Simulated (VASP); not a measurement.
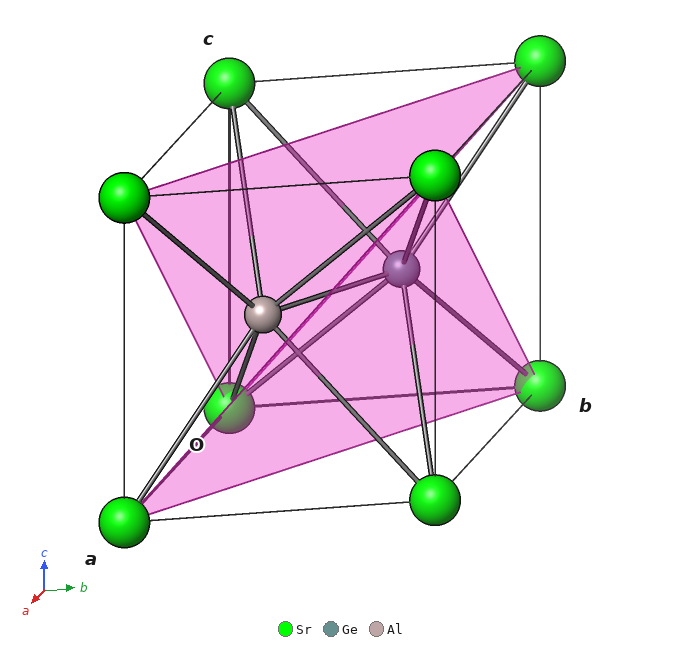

Crystal: SrAlGe, a cell listed in the Materials Project, as set up for an electronic-structure calculation. Every member of one family of equally spaced planes, hx + ky + lz = a whole number, that cuts the unit cell is shaded (one member passes through the origin O). Symmetry computed with spglib at a tolerance of 0.002 Å; standard conventional cell.

a = 4.297 Å, b = 4.297 Å, c = 4.779 Å, α = 90.00°, β = 90.00°, γ = 120.00°.

Index the planes.

Answer. (1 1 −1), in four indices (1 1 −2 −1); the opposite sign names the same planes. The member next to the origin meets the axes a at 1, b at 1, c at −1.

What is the spacing?

Answer. d = 1.959 Å.

Which atoms of the cell lie in these planes (within 0.03 Å)?

Answer. The Sr atom.

The space group is No. 187, P-6m2. How many reflections hkl are equivalent to this one (itself included), and does it occur?

Answer. 12 reflections are equivalent in the Laue class 6/mmm. The space group allows the reflection.

Timing: the PBE single point behind this (3 atoms in its input) took 25 s of wall time on one MPI rank of AMD EPYC 9R45 (Zen 5). Command: `mpirun -np 1 vasp_std > vasp.out`. The host was shared with other jobs.
